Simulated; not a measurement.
Geometry relaxation of GaP

The run: geometry relaxation of GaP (2 atoms in the cell). Method and program: DFT PBEsol, scalar-relativistic, plane waves, PAW, no spin polarisation.

The structure derives from a Materials Project entry. Figures and captions count atoms from 1; the log counts them from 0 in places.

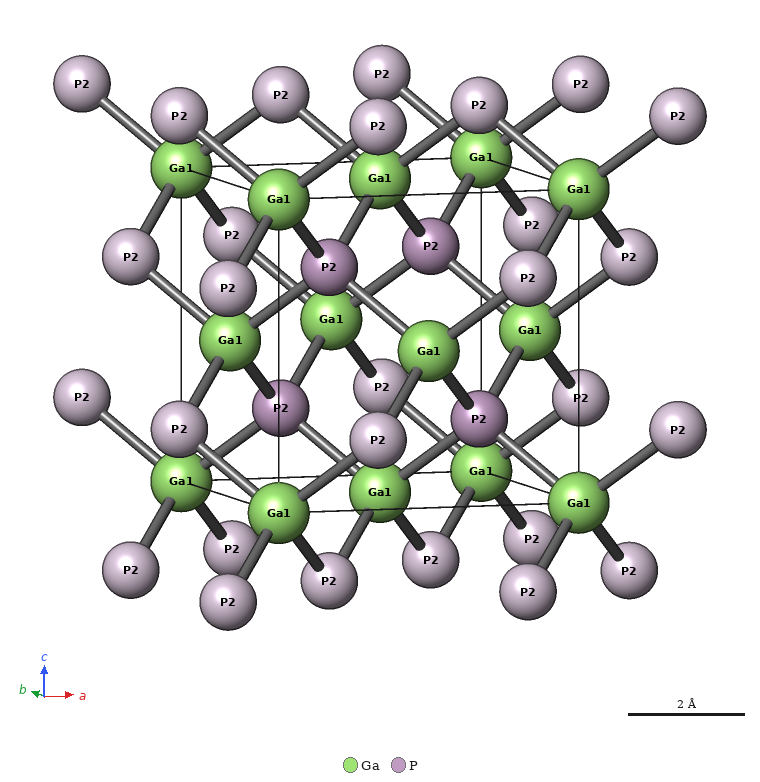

Fig. 1: The input geometry (ball-and-stick view of the cell 4 times as large as that of the calculation, set on its symmetry axes, seen at an oblique angle; neighbours outside the cell are drawn fainter; atoms are numbered from 1 in the order of the input).

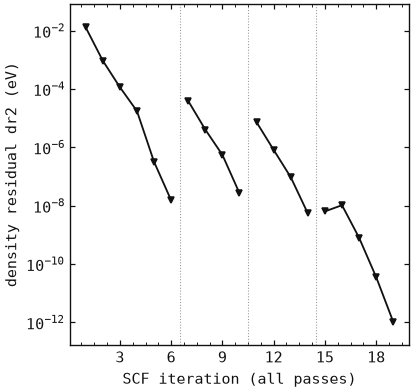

Fig. 2: Convergence of the self-consistent field: density residual dr2 against the SCF iteration. The dotted lines part the SCF passes of the relaxation: geometry steps, rejected trials and re-solves on a re-selected basis. The passes take 6, 4, 4 and 5 iterations.

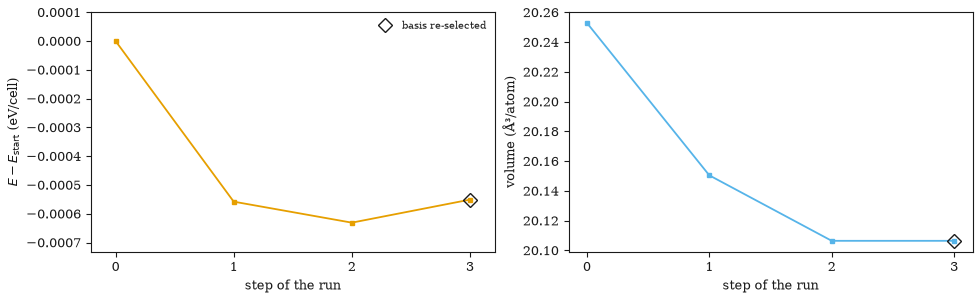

Fig. 3: Progress of the relaxation, step by step (the first geometry is step 0 here and step 1 in the log). The atoms keep their places relative to the cell (all moves are under 0.005 Å). Cell: a = b = c 5.452 → 5.438 Å (−0.2 %). Volume −0.7 %. Among the contacts that change: Ga1–P2 2.361 → 2.355 Å. The space group stays F-43m (No. 216). The energy falls by 0.6 meV per cell of the calculation in 2 geometry steps. All forces vanish by symmetry, so only the cell relaxes. The pressure goes from −0.61 to 0.00 GPa. A last SCF at the same geometry on a re-selected plane-wave basis shifts the energy by +0.1 meV per cell of the calculation. (Atoms are counted from 1 in the order of the input.)

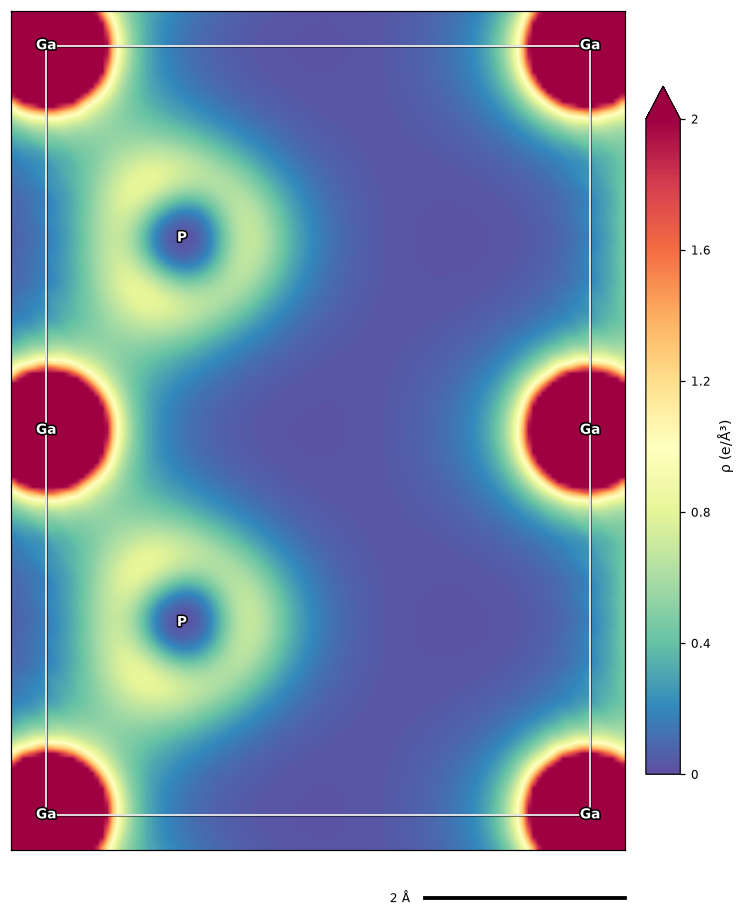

Fig. 4: Valence electron density on the (011) plane of the conventional cell. Atoms in the plane: Ga and P. Ga–P (2.35 Å): ρ is about 0.55 e/Å³ halfway. Away from the nuclei the density in this plane falls to 0.02 e/Å³ at its lowest. The fields are those of the smooth PAW valence density.

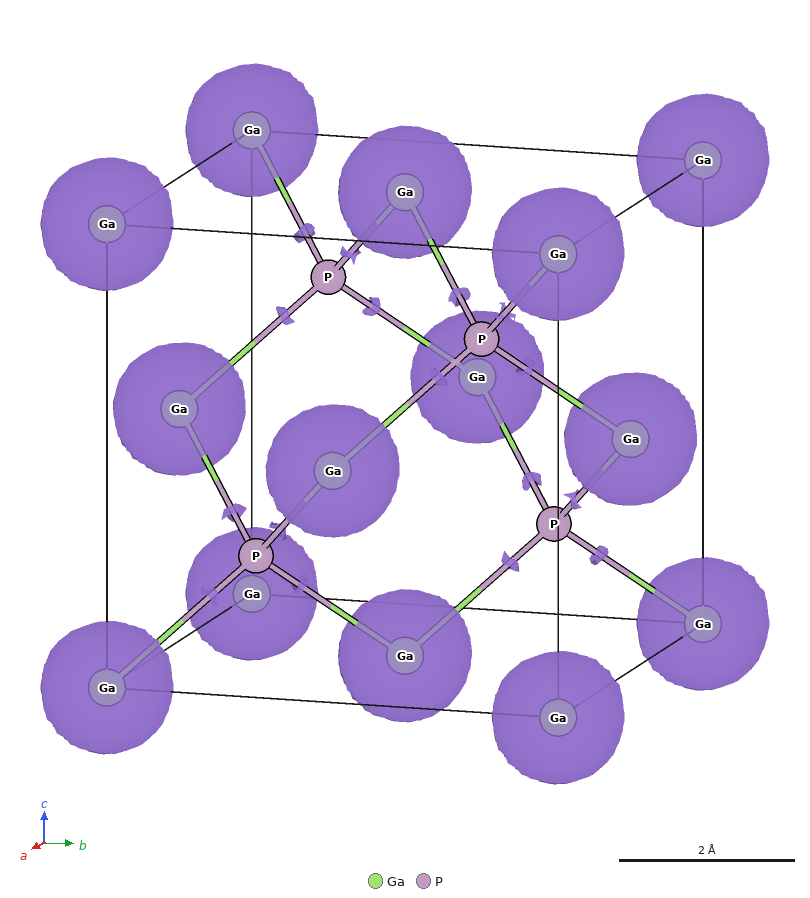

Fig. 5: Isosurface of the valence charge density (pseudo) at 0.8 e/Å³ (purple), seen slightly off an axis. Sticks mark near contacts. The outline is the cell set on symmetry axes. At this value the density breaks into separate islands; it holds about 50 % of the electrons treated as valence (semicore included). It is pinched off along the Ga–P (2.35 Å) contacts. On the grid the lowest density along these lines, outside the cores, is 0.53 e/Å³ (Ga–P, 2.35 Å).

These pictures come from the run below.

## Input file
```yaml
crystal:
  lattice:
    - [0.0, 2.7258124945, 2.7258124945]
    - [2.7258124945, 0.0, 2.7258124945]
    - [2.7258124945, 2.7258124945, 0.0]
  atoms:
    - { symbol: Ga, position: [0.0, 0.0, 0.0] }
    - { symbol: P, position: [0.25, 0.25, 0.25] }
basis:
  ecutwfc: 420
kpoints:
  mp_grid: { grid: [8, 8, 8] }
hamiltonian:
  xc: pbesol
scf:
  occupations: { method: gaussian, width: 0.02 }
output:
  forces: true
  stress: true
  eigenvalues: true
  write_density: true
  write_potential: true
  elf: true
  volumetric_format: npy
relax:
  adjacent_minimum: "off"
  f_tol: 0.005
  max_steps: 80
  cell: { stress_tol: 0.05 }
```

Run as:
```bash
dft run input.yaml --threads 8 --pin off --max-ram 16384MiB --backend cpu --events-out ev --progress --plain --runs-dir out
```

## Log
```
Engine: dft, aarch64-unknown-linux-gnu
Pseudopotentials: kind: paw
Pseudopotential: Ga, paw, valence charge 13, recommended cutoff 420 eV (normal), Ga.paw
Pseudopotential: P, paw, valence charge 5, recommended cutoff 420 eV (normal), P.paw
Functional definition: PBEsol
  exchange = pbesol_x
  correlation = pbesol_c
Crystal: 2 atoms, lattice volume = 40.506 Å³
Basis set: ecut = 420 eV, 749 PW (Γ), exchange–correlation on 54×54×54 points (8 copies of the dense FFT grid, shifted against one another)
Bands: 13, of which v1, the nominal top of the filled ones, is band 9 counted from 1 (8 counted from 0)
Symmetry: 24 space group operations
Space group: F-43m (ITA 216), of the structure as read, at distance tolerance 3.4e-5 Å
k-points: 29 of 512 (time reversal used)
Non-local potential: Ga, projectors of the file, l = 0: 2, l = 1: 2, l = 2: 3, l = 3: 1
Non-local potential: P, projectors of the file, l = 0: 2, l = 1: 2, l = 2: 2
PAW form: soft (Blöchl's): semilocal exchange-correlation on the pseudo side does not see the compensation charge
PAW frozen core: Ga, regenerated for the run's functional, and the local potential with it (the file was generated under x = pbe(κ = 0.804, μ = 0.2195149727645171), c = pbe(β = 0.06672455060314922))
PAW frozen core: P, regenerated for the run's functional, and the local potential with it (the file was generated under x = pbe(κ = 0.804, μ = 0.2195149727645171), c = pbe(β = 0.06672455060314922))
PAW one-centre angular grid: Ga, 590 points (default); XC on 64 Gauss nodes
PAW one-centre angular grid: P, 110 points (default); XC on 64 Gauss nodes
Initial density: superposition of atomic densities (neutral atoms: chi_scale 0, normalization atom), corrected by the library's trained network
Initial wavefunctions: pseudopotential atomic-orbital guess
Functional: x = pbesol(κ = 0.804, μ = 0.12345679012345678), c = pbesol(β = 0.046)
SCF iter   1: F=—  HF=-4484.059242 eV  |F-HF|=—  |Δ(HF+E_count)|=         —  Δρ=4.44e-3  dr2=1.31e-2  ethr=1.77e-3  ⟨swp⟩=6.7  Hψ=2571  notcnv=0
preconditioner: auto → none  [insulator: Δε(μ)=1.453 eV  Ē_g=15.432 eV  σ=0.020 eV  W_gap=1.00  n_scr=14 (ndim 8)  ℏωp=24.8 eV  f_vac=0.013  D(μ)=0.00/eV (n_scr^D=0)  ε∞_Penn≈3.6]
SCF iter   2: F=—  HF=-4484.054388 eV  |F-HF|=—  |Δ(HF+E_count)|=   4.85e-3  Δρ=1.70e-3  dr2=9.48e-4  ethr=7.27e-5  ⟨swp⟩=3.0  Hψ=854  notcnv=0
SCF iter   3: F=—  HF=-4484.054231 eV  |F-HF|=—  |Δ(HF+E_count)|=   1.57e-4  Δρ=5.06e-4  dr2=1.17e-4  ethr=5.27e-6  ⟨swp⟩=2.0  Hψ=754  notcnv=0
SCF iter   4: F=—  HF=-4484.054204 eV  |F-HF|=—  |Δ(HF+E_count)|=   2.61e-5  Δρ=2.51e-4  dr2=1.77e-5  ethr=6.49e-7  ⟨swp⟩=2.0  Hψ=638  notcnv=0
SCF iter   5: F=—  HF=-4484.054212 eV  |F-HF|=—  |Δ(HF+E_count)|=   8.05e-6  Δρ=3.82e-5  dr2=3.23e-7  ethr=9.83e-8  ⟨swp⟩=2.0  Hψ=469  notcnv=0
SCF iter   6: F=-4484.054213 eV  HF=-4484.054213 eV  |F-HF|=1.48e-8  |Δ(HF+E_count)|=   3.55e-7  Δρ=8.18e-6  dr2=1.55e-8  ethr=5.56e-10  ⟨swp⟩=10.9  Hψ=2920  notcnv=0
SCF 1 converged in 6 iterations: F = -4484.054213 eV  dr2 = 1.55e-8
  greatest PAW one-centre occupation: 0.994 electrons in one spin orbital (limit 2), on the Ga atom at site 0 (counted from 0), in its partial waves of l = 2
relax step   1: F+E_penalty+E_count = -4484.05421284 eV  Δ(F+E_penalty+E_count) = +0.000e0 eV  max|allowed force component| = 2.405e-16 eV/Å  Δτ_max = 0.0000 Å  P = -0.607 GPa  Ω = 40.506 Å³  (6 SCF iters, dr2 threshold 1.00e-7 eV, accepted)
Crystal: 2 atoms, lattice volume = 40.301 Å³
Initial density: handed on by an earlier stage of this run
Initial wavefunctions: those handed on with the density
iter 1 solved again at ethr=2.01e-7 eV; its pass at ethr=3.10e-3 eV (dr2=3.63e-5 eV) is discarded
SCF iter   1: F=—  HF=-4484.054781 eV  |F-HF|=—  |Δ(HF+E_count)|=         —  Δρ=2.63e-4  dr2=3.94e-5  ethr=2.01e-7  ⟨swp⟩=2.4  Hψ=2655  notcnv=0
preconditioner: auto → none  [insulator: Δε(μ)=1.508 eV  Ē_g=15.465 eV  σ=0.020 eV  W_gap=1.00  n_scr=14 (ndim 8)  ℏωp=24.8 eV  f_vac=0.004  D(μ)=0.00/eV (n_scr^D=0)  ε∞_Penn≈3.6]
SCF iter   2: F=—  HF=-4484.054772 eV  |F-HF|=—  |Δ(HF+E_count)|=   9.75e-6  Δρ=1.01e-4  dr2=4.10e-6  ethr=2.01e-7  ⟨swp⟩=2.0  Hψ=502  notcnv=0
SCF iter   3: F=—  HF=-4484.054771 eV  |F-HF|=—  |Δ(HF+E_count)|=   1.05e-7  Δρ=3.97e-5  dr2=5.59e-7  ethr=2.28e-8  ⟨swp⟩=2.7  Hψ=651  notcnv=0
SCF iter   4: F=-4484.054771 eV  HF=-4484.054771 eV  |F-HF|=4.81e-8  |Δ(HF+E_count)|=   2.20e-8  Δρ=1.01e-5  dr2=2.71e-8  ethr=1.11e-9  ⟨swp⟩=11.0  Hψ=2969  notcnv=0
SCF 2 converged in 4 iterations: F = -4484.054771 eV  dr2 = 2.71e-8
relax step   2: F+E_penalty+E_count = -4484.05477138 eV  Δ(F+E_penalty+E_count) = -5.585e-4 eV  max|allowed force component| = 6.014e-17 eV/Å  Δτ_max = 0.0000 Å  P = -0.183 GPa  Ω = 40.301 Å³  energy of the carried Pulay correction = +5.192e-5 eV  (4 SCF iters, dr2 threshold 2.00e-7 eV, accepted)
Crystal: 2 atoms, lattice volume = 40.213 Å³
iter 1 solved again at ethr=3.78e-8 eV; its pass at ethr=3.10e-3 eV (dr2=6.80e-6 eV) is discarded
SCF iter   1: F=—  HF=-4484.054846 eV  |F-HF|=—  |Δ(HF+E_count)|=         —  Δρ=1.14e-4  dr2=7.34e-6  ethr=3.78e-8  ⟨swp⟩=2.4  Hψ=2613  notcnv=0
preconditioner: auto → none  [insulator: Δε(μ)=1.501 eV  Ē_g=15.476 eV  σ=0.020 eV  W_gap=1.00  n_scr=14 (ndim 8)  ℏωp=24.8 eV  f_vac=0.004  D(μ)=0.00/eV (n_scr^D=0)  ε∞_Penn≈3.6]
SCF iter   2: F=—  HF=-4484.054844 eV  |F-HF|=—  |Δ(HF+E_count)|=   1.82e-6  Δρ=4.64e-5  dr2=8.26e-7  ethr=3.78e-8  ⟨swp⟩=2.0  Hψ=483  notcnv=0
SCF iter   3: F=—  HF=-4484.054844 eV  |F-HF|=—  |Δ(HF+E_count)|=   3.40e-8  Δρ=1.57e-5  dr2=9.60e-8  ethr=4.59e-9  ⟨swp⟩=2.4  Hψ=566  notcnv=0
SCF iter   4: F=-4484.054844 eV  HF=-4484.054844 eV  |F-HF|=1.02e-8  |Δ(HF+E_count)|=   7.00e-9  Δρ=4.51e-6  dr2=5.51e-9  ethr=4.66e-10  ⟨swp⟩=9.2  Hψ=2609  notcnv=0
SCF 3 converged in 4 iterations: F = -4484.054844 eV  dr2 = 5.51e-9
relax step   3: F+E_penalty+E_count = -4484.05484382 eV  Δ(F+E_penalty+E_count) = -7.243e-5 eV  max|allowed force component| = 6.476e-17 eV/Å  Δτ_max = 0.0000 Å  P = +0.002 GPa  Ω = 40.213 Å³  energy of the carried Pulay correction = +7.431e-5 eV  (4 SCF iters, dr2 threshold 8.39e-8 eV, accepted)
Initial wavefunctions: pseudopotential atomic-orbital guess (no wavefunctions were taken with the density)
iter 1 solved again at ethr=1.30e-6 eV; its pass at ethr=3.10e-3 eV (dr2=2.34e-4 eV) is discarded
SCF iter   1: F=—  HF=-4484.054764 eV  |F-HF|=—  |Δ(HF+E_count)|=         —  Δρ=8.33e-6  dr2=6.42e-9  ethr=1.30e-6  ⟨swp⟩=3.0  Hψ=3476  notcnv=0
eigensolver tolerance schedule: the retry pair's looser diagonalisation over-reported the residual by 36539.93 of it (diagonalisation noise at an unbounded share of the residual, at the tolerance the schedule requests for it); recorded, not acted on — ethr = c·dr2/N_el stays at c = 1.0e-1
preconditioner: auto → none  [insulator: Δε(μ)=1.500 eV  Ē_g=15.476 eV  σ=0.020 eV  W_gap=1.00  n_scr=14 (ndim 8)  ℏωp=24.8 eV  f_vac=0.005  D(μ)=0.00/eV (n_scr^D=0)  ε∞_Penn≈3.6]
SCF iter   2: F=—  HF=-4484.054764 eV  |F-HF|=—  |Δ(HF+E_count)|=   7.52e-7  Δρ=7.53e-6  dr2=1.05e-8  ethr=3.56e-11  ⟨swp⟩=3.8  Hψ=938  notcnv=0
SCF iter   3: F=—  HF=-4484.054764 eV  |F-HF|=—  |Δ(HF+E_count)|=   1.21e-9  Δρ=2.29e-6  dr2=8.05e-10  ethr=3.56e-11  ⟨swp⟩=2.0  Hψ=661  notcnv=0
SCF iter   4: F=—  HF=-4484.054764 eV  |F-HF|=—  |Δ(HF+E_count)|=  4.93e-10  Δρ=3.53e-7  dr2=3.60e-11  ethr=4.47e-12  ⟨swp⟩=2.0  Hψ=648  notcnv=0
SCF iter   5: F=-4484.054764 eV  HF=-4484.054764 eV  |F-HF|=2.73e-12  |Δ(HF+E_count)|=  4.55e-12  Δρ=7.25e-8  dr2=1.05e-12  ethr=1.00e-12  ⟨swp⟩=6.8  Hψ=1897  notcnv=0
SCF 4 converged in 5 iterations: F = -4484.054764 eV  dr2 = 1.05e-12
relax step   4: F+E_penalty+E_count = -4484.05476350 eV  Δ(F+E_penalty+E_count) = +8.031e-5 eV  max|allowed force component| = 4.279e-17 eV/Å  Δτ_max = 0.0000 Å  P = +0.001 GPa  Ω = 40.213 Å³  stress off target by 1.10e-3 GPa  SCF on the basis re-selected at this cell (its energy is not comparable with the rows above)  (5 SCF iters)
basis re-selected at this cell: Δ(F+E_penalty+E_count) = +8.031e-5 eV, ΔP = -0.001 GPa vs the last step (what re-selecting the basis moved, of the pressure what is left beyond the Pulay correction that the steps carried, after the strain that the cell walked since its last selection, with what the two solves' SCF thresholds leave and, on support functions, any second-order correction that the steps lacked; it is no measure of the basis error at this ecutwfc). This SCF's stress stands 1.10e-3 GPa from its target on what of the cell is left free (relax.cell.stress_tol is 5.00e-2 GPa) and its largest allowed force component is 4.28e-17 eV/Å (relax.f_tol is 5.00e-3 eV/Å): within both
SCF converged after 5 iterations
Free energy (F): -4484.054764 eV
Harris-Foulkes:  -4484.054764 eV  (|F-HF|=2.73e-12)
Internal energy: -4484.054764 eV  (E = F + TS)
E sigma→0 (E₀):  -4484.054764 eV
Fermi energy:    7.829411 eV
--- Per-component energies (eV) ---
  E_band       = -59.089564
  E_kinetic    = 186.297837
  E_local      = -2197.304057  (includes V_loc(G=0)·N_el)
  E_nonlocal   = 460.094872
  E_hartree    = 1014.896585
  E_xc         = -129.760911
  E_vxc        = -119.126947  (∫ρ·V_xc dr)
  E_paw        = -2503.634420  (= ΣΔE_a)
  E_vpaw       = -418.844332  (= ΣTr[D̂ρ^β])
  E_aug_tail   = -0.000101  (compensation charges beyond the density's cutoff)
  E_ewald      = -1315.553642
  E_core_change = 0.909074  (= ΣΔE_core)
  E_smearing   = -0.000000  (= −TS)
  E_closure    = 0.000000  (closes the sum)
  Σ components = -4484.054764   (vs F -4484.054764, Δ=0.00e0)
--- Forces (eV/Å), atoms counted from 1 ---
  atom   1  Ga    -0.00000000    -0.00000000    -0.00000000
  atom   2  P     -0.00000000     0.00000000     0.00000000
  max |Σ_I F_I| component: 2.78e-17 eV/Å
--- Stress (GPa, compression-positive) ---
        0.001098       0.000000      -0.000000
        0.000000       0.001098       0.000000
        0.000000       0.000000       0.001098
  P = ⅓ Tr σ = 0.0011 GPa (0.011 kbar)
--- Band table (eV; the first three rows and the last of 29) ---
  k-point 0: bands = ["-7.4866", "-7.4866", "-7.4866", "-7.3845", "-7.3845", "-5.4913", "7.0793", "7.0793", "7.0793", "8.8773", "10.8952", "10.8952", "10.8952"]
  k-point 1: bands = ["-7.5009", "-7.4818", "-7.4818", "-7.3846", "-7.3846", "-5.2860", "5.4253", "6.8433", "6.8433", "9.4934", "11.2508", "11.2508", "11.4811"]
  k-point 2: bands = ["-7.5320", "-7.4715", "-7.4715", "-7.3833", "-7.3833", "-4.7040", "3.1514", "6.4022", "6.4022", "9.1736", "11.7576", "11.7576", "13.3629"]
  k-point 28: bands = ["-7.5871", "-7.4472", "-7.4253", "-7.4005", "-7.3756", "-2.3659", "0.4570", "3.4202", "3.5707", "11.6765", "11.9322", "13.0988", "13.1073"]
--- Relaxed structure (3 steps of the walk, 3 accepted, 1 SCFs on fresh bases) ---
  F+E_penalty+E_count = -4484.05476350 eV   max|allowed force component| = 4.279e-17 eV/Å   (the final SCF, on the basis selected at the relaxed cell)
  cell:  # Å, volume = 40.2129 Å³
    - [1.5286116098686759e-34, 2.7192244543505257, 2.7192244543505257]
    - [2.7192244543505257, 6.522076202106356e-33, 2.7192244543505257]
    - [2.7192244543505257, 2.7192244543505257, 5.859677837829929e-33]
  atoms:
    - { symbol: Ga, position: [-1.0038935063110949e-33, 9.096864910560947e-34, 9.037985526026572e-34] }
    - { symbol: P, position: [0.25, 0.25, 0.25] }
```

## Trajectory as extended XYZ (Å, eV, eV/Å), 4 frames, from step=1 to step=4
```
2
Lattice="0.0000 2.7258 2.7258 2.7258 0.0000 2.7258 2.7258 2.7258 0.0000" Properties=species:S:1:pos:R:3:forces:R:3 step=1 energy=-4484.05421 pressure_GPa=-0.61
Ga    0.0000    0.0000    0.0000    0.0000   0.0000   0.0000
P     1.3629    1.3629    1.3629    0.0000   0.0000   0.0000
2
Lattice="0.0000 2.7212 2.7212 2.7212 0.0000 2.7212 2.7212 2.7212 0.0000" Properties=species:S:1:pos:R:3:forces:R:3 step=2 energy=-4484.05477 pressure_GPa=-0.18
Ga    0.0000    0.0000    0.0000    0.0000   0.0000   0.0000
P     1.3606    1.3606    1.3606    0.0000   0.0000   0.0000
2
Lattice="0.0000 2.7192 2.7192 2.7192 0.0000 2.7192 2.7192 2.7192 0.0000" Properties=species:S:1:pos:R:3:forces:R:3 step=3 energy=-4484.05484 pressure_GPa=0.00
Ga    0.0000    0.0000    0.0000    0.0000   0.0000   0.0000
P     1.3596    1.3596    1.3596    0.0000   0.0000   0.0000
2
Lattice="0.0000 2.7192 2.7192 2.7192 0.0000 2.7192 2.7192 2.7192 0.0000" Properties=species:S:1:pos:R:3:forces:R:3 step=4 energy=-4484.05476 pressure_GPa=0.00
Ga    0.0000    0.0000    0.0000    0.0000   0.0000   0.0000
P     1.3596    1.3596    1.3596    0.0000   0.0000   0.0000
```

## Results in brief

| quantity | value |
| --- | --- |
| outcome | converged |
| space group (tolerance 0.01 Å) | F-43m (216) |
| electrons treated | 18 |
| free energy | −4484.0548 eV |
| Fermi energy | 7.829 eV |
| gap on the k-point mesh | 1.50 eV |
| pressure | 0.00 GPa |
| final volume | 40.21 Å³ |
| largest force (length of the vector) at the end | under 0.001 eV/Å |
| final cell | a = 3.846 Å, b = 3.846 Å, c = 3.846 Å, α = 60.00°, β = 60.00°, γ = 60.00° |
| hardware | 8 threads of Arm Neoverse V1, 112 GiB of memory available, shared host |
| wall time | 1.8 s (CPU time 10 s) |
| peak memory | 0.37 GiB |
